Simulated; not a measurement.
System: CaPd₂, space group Fd-3m (No. 227).

Structure:
```xyz
6
Lattice="0.0000 3.8396 3.8396 3.8396 0.0000 3.8396 3.8396 3.8396 0.0000" Properties=species:S:1:pos:R:3 pbc="T T T"
Ca    5.7595    5.7595    5.7595
Ca    3.8396    3.8396    3.8396
Pd    2.8797    0.9599    2.8797
Pd    2.8797    2.8797    0.9599
Pd    0.9599    2.8797    2.8797
Pd    0.9599    0.9599    0.9599
```

Computed with an electronic-structure code: volume and cell lengths of one structure relaxed by several density functionals; plane waves with PAW datasets, Γ-centred k mesh. All runs: no spin polarisation.

- occupations: Gaussian
- smearing width: 0.1 eV

The space group named is that of the starting cell.

Predict the volume by functional. The cases: PBE; LDA; PBE+D3(BJ).

LDA gives 17.69 Å³/atom, PBE+D3(BJ) 18.46 Å³/atom and PBE 19.32 Å³/atom.

| functional | volume (Å³/atom) |
| --- | --- |
| PBE | 19.32 |
| LDA | 17.69 |
| PBE+D3(BJ) | 18.46 |

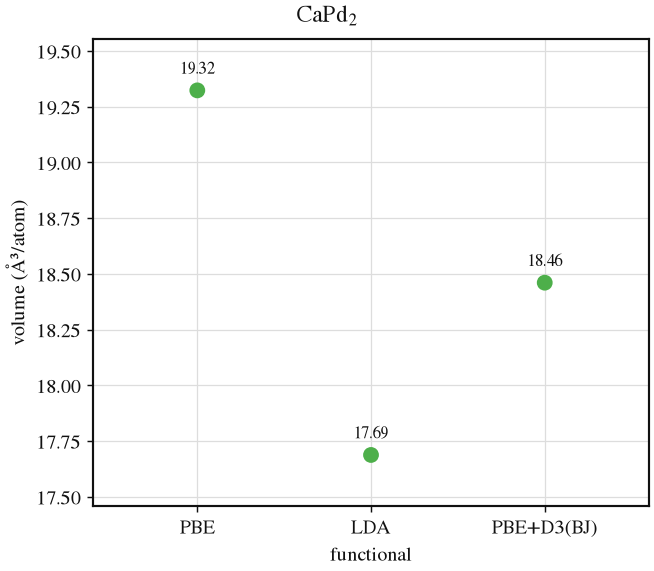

Wall time of the runs with 6 atoms in the input, where recorded: PBE+D3(BJ) cell relaxation, 55 s; PBE cell relaxation, 56 s; LDA cell relaxation, 64 s. They ran on one thread (processor not recorded). The times give a sense of scale, and aren't a controlled comparison. The program was a development build.
